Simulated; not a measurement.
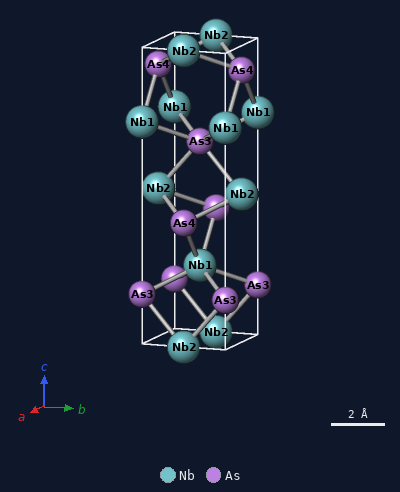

**Figure 1.** The input geometry (ball-and-stick view of the cell 2 times as large as that of the calculation, set on its symmetry axes, seen slightly off an axis; atoms are numbered from 1 in the order of the input). An atom can appear more than once, as a periodic image. Near neighbours in the periodic cell (some may lie outside the picture): Nb has 6 As at 2.59 Å; As has 6 Nb at 2.59 Å.

# Run report: NbAs, single-point calculation

The run: single-point calculation of NbAs (I4₁md, 4 atoms in the cell). Method and program: DFT, LDA, plane waves, PAW, Ueff = 1 eV on Nb d, no spin polarisation.

The structure derives from an entry of the Crystallography Open Database. Figures and captions count atoms from 1; the log counts them from 0 in places.

The program's output:
```
basis.fft_grid_basis auto: the FFT boxes are laid along the combinations [[1, 0, 1], [0, 1, 1], [0, 0, 1]] of the cell's own vectors, 3.418, 3.418 and 6.250 Å long. The dense box has 24×24×45 points. Along the cell's own vectors, as sized, it would have 45×45×45, 3.52 times as many. Of the 8 symmetry operations that the crystal satisfies within crystal.symmetry.tolerance (time reversal apart; of a slab, those that keep its plane) the dense box along the cell's own vectors carries 8, and the one as laid loses 6 of those. basis.fft_grid_basis: typed keeps the cell's own vectors: state it where this run's energies or levels are differenced outside the engine with another run's, or held beside a run that keeps those vectors.
Nb: projections on atomic orbitals take those of the free atom [Ar 3d10] 4s2 4p6 4d4 5s1, of charge +0.00 (hamiltonian.pseudopotentials.projection_atoms); the dataset's partial waves leave at most 4.9e-6 of an orbital's norm unspanned inside its sphere
As: projections on atomic orbitals take those of the free atom [Ar] 3d10 4s2 4p3, of charge +0.00 (hamiltonian.pseudopotentials.projection_atoms); the dataset's partial waves leave at most 1.7e-6 of an orbital's norm unspanned inside its sphere
Engine: dft, x86_64-unknown-linux-gnu
Pseudopotentials: kind: paw
Pseudopotential: Nb, paw, valence charge 13, recommended cutoff 420 eV (normal), Nb.paw
Pseudopotential: As, paw, valence charge 15, recommended cutoff 420 eV (normal), As.paw
Functional definition: SPW92
  exchange = slater_x
  correlation = pw_c
Crystal: 4 atoms, lattice volume = 67.338 Å³
Basis set: ecut = 420 eV, 1323 PW (Γ), FFT grids on a1+a3, a2+a3, a3, exchange–correlation on 72×72×135 points (27 copies of the dense FFT grid, shifted against one another)
Bands: 34, of which v1, the nominal top of the filled ones, is band 28 counted from 1 (27 counted from 0)
Symmetry: 8 space group operations
Space group: I41md (ITA 109), of the structure as read, at distance tolerance 4.1e-5 Å
k-points: 244 of 2744 (time reversal used)
Non-local potential: Nb, projectors of the file, l = 0: 3, l = 1: 2, l = 2: 2, l = 3: 1
Non-local potential: As, projectors of the file, l = 0: 2, l = 1: 2, l = 2: 3, l = 3: 1
PAW form: soft (Blöchl's): semilocal exchange-correlation on the pseudo side does not see the compensation charge
PAW frozen core: Nb, regenerated for the run's functional, and the local potential with it (the file was generated under x = pbe(κ = 0.804, μ = 0.2195149727645171), c = pbe(β = 0.06672455060314922))
PAW frozen core: As, regenerated for the run's functional, and the local potential with it (the file was generated under x = pbe(κ = 0.804, μ = 0.2195149727645171), c = pbe(β = 0.06672455060314922))
PAW one-centre angular grid: Nb, 590 points (default); XC on 64 Gauss nodes
PAW one-centre angular grid: As, 590 points (default); XC on 64 Gauss nodes
Initial density: superposition of atomic densities (chi_scale 0.1, normalization cell, long waves kept (reshape's long-wave potential 0.00 eV rms))
Initial wavefunctions: pseudopotential atomic-orbital guess
Functional: x = slater, c = lda
SCF iter   1: F=—  HF=-18433.802252 eV  |F-HF|=—  |Δ(HF+E_count)|=         —  Δρ=5.39e-2  dr2=2.00e0  ethr=3.10e-3  ⟨swp⟩=5.1  Hψ=32005  notcnv=0
preconditioner: auto → Kerker (q_TF=auto, 2.646 Å⁻¹)  [metal: Δε(μ)=0.038 eV  Ē_g=7.501 eV  σ=0.150 eV  W_gap=0.14  n_scr=24 (ndim 8)  ℏωp=20.2 eV  f_vac=0.000  D(μ)=0.44/eV (n_scr^D=0)]
SCF iter   2: F=—  HF=-18433.326190 eV  |F-HF|=—  |Δ(HF+E_count)|=   4.76e-1  Δρ=3.01e-2  dr2=5.14e-1  ethr=3.10e-3  ⟨swp⟩=2.0  Hψ=11475  notcnv=0  defer=337
SCF iter   3: F=—  HF=-18433.169288 eV  |F-HF|=—  |Δ(HF+E_count)|=   1.57e-1  Δρ=5.99e-3  dr2=2.47e-2  ethr=9.18e-4  ⟨swp⟩=2.0  Hψ=11163  notcnv=0  defer=337
SCF iter   4: F=—  HF=-18433.161711 eV  |F-HF|=—  |Δ(HF+E_count)|=   7.58e-3  Δρ=1.49e-3  dr2=1.86e-3  ethr=4.41e-5  ⟨swp⟩=2.0  Hψ=13820  notcnv=0  defer=337
SCF iter   5: F=—  HF=-18433.160133 eV  |F-HF|=—  |Δ(HF+E_count)|=   1.58e-3  Δρ=6.48e-4  dr2=2.86e-4  ethr=3.32e-6  ⟨swp⟩=2.0  Hψ=14277  notcnv=0  defer=337
SCF iter   6: F=—  HF=-18433.160031 eV  |F-HF|=—  |Δ(HF+E_count)|=   1.02e-4  Δρ=1.84e-4  dr2=3.07e-5  ethr=5.11e-7  ⟨swp⟩=2.0  Hψ=14308  notcnv=0  defer=337
SCF iter   7: F=—  HF=-18433.160024 eV  |F-HF|=—  |Δ(HF+E_count)|=   7.01e-6  Δρ=3.67e-5  dr2=1.10e-6  ethr=5.48e-8  ⟨swp⟩=2.0  Hψ=10221  notcnv=0  defer=337
SCF iter   8: F=-18433.160024 eV  HF=-18433.160024 eV  |F-HF|=9.50e-9  |Δ(HF+E_count)|=   3.14e-7  Δρ=5.13e-6  dr2=1.90e-8  ethr=1.79e-10  ⟨swp⟩=8.9  Hψ=36212  notcnv=0
SCF 1 converged in 8 iterations: F = -18433.160024 eV  dr2 = 1.90e-8
  greatest PAW one-centre occupation: 0.999 electrons in one spin orbital (limit 2), on the As atom at site 3 (counted from 0), in its partial waves of l = 2
SCF converged after 8 iterations
Free energy (F): -18433.160024 eV
Harris-Foulkes:  -18433.160024 eV  (|F-HF|=9.50e-9)
Internal energy: -18433.153308 eV  (E = F + TS)
E sigma→0 (E₀):  -18433.156666 eV
Entropy (-TS):   -0.006716 eV (-1.679 meV/atom)
Fermi energy:    16.673917 eV
--- Per-component energies (eV) ---
  E_band       = -465.545597
  E_kinetic    = 1004.636786
  E_local      = -4259.247701  (includes V_loc(G=0)·N_el)
  E_nonlocal   = -1081.189363
  E_hartree    = 2115.080731
  E_xc         = -511.173410
  E_vxc        = -590.258375  (∫ρ·V_xc dr)
  E_hubbard    = 2.465872  (on-site DFT+U / exact-exchange correction)
  E_vhub       = 0.484788  (the Hubbard potential's part of the band-sum identity)
  E_paw        = -9439.226693  (= ΣΔE_a)
  E_vpaw       = 229.872734  (= ΣTr[D̂ρ^β])
  E_aug_tail   = 0.000026  (compensation charges beyond the density's cutoff)
  E_ewald      = -6269.501404
  E_core_change = 5.001849  (= ΣΔE_core)
  E_smearing   = -0.006716  (= −TS)
  E_closure    = -0.000000  (closes the sum)
  Σ components = -18433.160024   (vs F -18433.160024, Δ=0.00e0)
--- Forces (eV/Å), atoms counted from 1 ---
  atom   1  Nb    -0.00000000     0.00000000     0.00321348
  atom   2  Nb     0.00000000     0.00000000     0.00321348
  atom   3  As    -0.00000000     0.00000000    -0.00320964
  atom   4  As     0.00000000    -0.00000000    -0.00320964
  max |Σ_I F_I| component: 7.69e-6 eV/Å
--- Stress (GPa, compression-positive) ---
        0.296622      -0.000000      -0.000000
       -0.000000       0.296622       0.000000
       -0.000000      -0.000000       0.351701
  P = ⅓ Tr σ = 0.3150 GPa (3.150 kbar)
--- Band table (eV; the first three rows and the last of 244) ---
  k-point 0: bands = ["-38.2852", "-38.2507", "-18.9281", "-18.9281", "-18.9110", "-18.9074", "-18.9058", "-18.9041", "-18.8971", "-18.8948", "-18.8948", "-18.8925", "-14.5923", "-14.4598", "-14.4598", "-14.2984", "-14.2984", "-14.2295", "3.2153", "5.5802", "10.3539", "13.7563", "14.4187", "14.4187", "14.5491", "14.9107", "15.2577", "15.2577", "17.4086", "18.0119", "19.2090", "19.7603", "19.7603", "20.5695"]
  k-point 1: bands = ["-38.2834", "-38.2498", "-18.9285", "-18.9277", "-18.9105", "-18.9072", "-18.9068", "-18.9055", "-18.8968", "-18.8948", "-18.8939", "-18.8919", "-14.5858", "-14.4712", "-14.4687", "-14.3104", "-14.3063", "-14.2288", "3.3471", "5.6231", "10.4303", "13.4892", "14.2972", "14.4043", "14.4121", "14.7687", "15.2905", "15.4123", "17.2165", "17.7713", "19.1652", "19.5450", "19.9604", "20.4002"]
  k-point 2: bands = ["-38.2781", "-38.2474", "-18.9299", "-18.9266", "-18.9102", "-18.9091", "-18.9083", "-18.9062", "-18.8957", "-18.8945", "-18.8920", "-18.8905", "-14.5710", "-14.5025", "-14.4897", "-14.3413", "-14.3281", "-14.2294", "3.7177", "5.7236", "10.6877", "12.9056", "13.6358", "13.8982", "14.0958", "14.9774", "15.6144", "15.7134", "16.9757", "17.1899", "19.0897", "19.2839", "20.3236", "20.4627"]
  k-point 243: bands = ["-38.2680", "-38.2680", "-18.9301", "-18.9301", "-18.9083", "-18.9083", "-18.9050", "-18.9050", "-18.8957", "-18.8957", "-18.8927", "-18.8927", "-14.4701", "-14.4701", "-14.4138", "-14.4138", "-14.2879", "-14.2879", "4.1855", "4.1855", "12.5965", "12.5965", "13.9577", "13.9577", "14.0619", "14.0619", "16.1419", "16.1419", "17.6948", "17.6948", "18.7119", "18.7119", "20.0038", "20.0038"]
Occupation matrices written to [file]
```

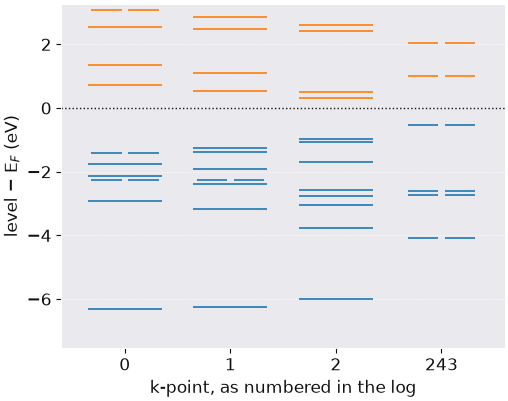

**Figure 2.** Kohn–Sham levels near the Fermi level (dotted) at the few k-points that the log prints; levels within 0.02 eV of each other stand side by side. The system is metallic on the full mesh.

The run was set up as follows.

The input:
```yaml
crystal:
  lattice:
    - [-1.7089437786, 1.7089437786, 5.7642489817]
    - [1.7089437786, -1.7089437786, 5.7642489817]
    - [1.7089437786, 1.7089437786, -5.7642489817]
  atoms:
    - { symbol: Nb, position: [0.7487445729, 0.7487445729, 0.0] }
    - { symbol: Nb, position: [0.4987445729, 0.9987445729, 0.5] }
    - { symbol: As, position: [0.1672554271, 0.1672554271, 0.0] }
    - { symbol: As, position: [0.9172554271, 0.4172554271, 0.5] }
basis:
  ecutwfc: 420
  xc_grid: 3
kpoints:
  mp_grid: { grid: [14, 14, 14] }
hamiltonian:
  xc: lda
  hubbard: { sites: [{ species: Nb, l: d, u_eff: 1.0 }], double_counting: fll }
scf:
  occupations: { method: gaussian, width: 0.15 }
  initial_density: { chi_scale: 0.1 }
output:
  forces: true
  eigenvalues: true
  stress: true
```

Run as:
```bash
dft run input.yaml --threads 2 --pin off --max-ram 5120MiB --backend cpu --events-out ev --progress --plain --runs-dir out
```

Key numbers:

```csv
quantity,value
outcome,converged
space group (tolerance 0.01 Å),I4₁md (109)
electrons treated,56
free energy,−18433.1600 eV
Fermi energy,16.674 eV
gap on the k-point mesh,none (metallic)
pressure,0.31 GPa
largest force (length of the vector),0.003 eV/Å
hardware,"2 threads of Intel Xeon (Granite Rapids), 32 GiB of memory available, shared host"
wall time,18 s (CPU time 36 s)
peak memory,0.99 GiB
```

Notes:

Settings noted for this run: basis.xc_grid set to 3; hamiltonian.hubbard set to {"sites": [{"species": "Nb", "l": "d", "u_eff": 1.0}], "double_counting": "fll"}; scf.initial_density.chi_scale set to 0.1.
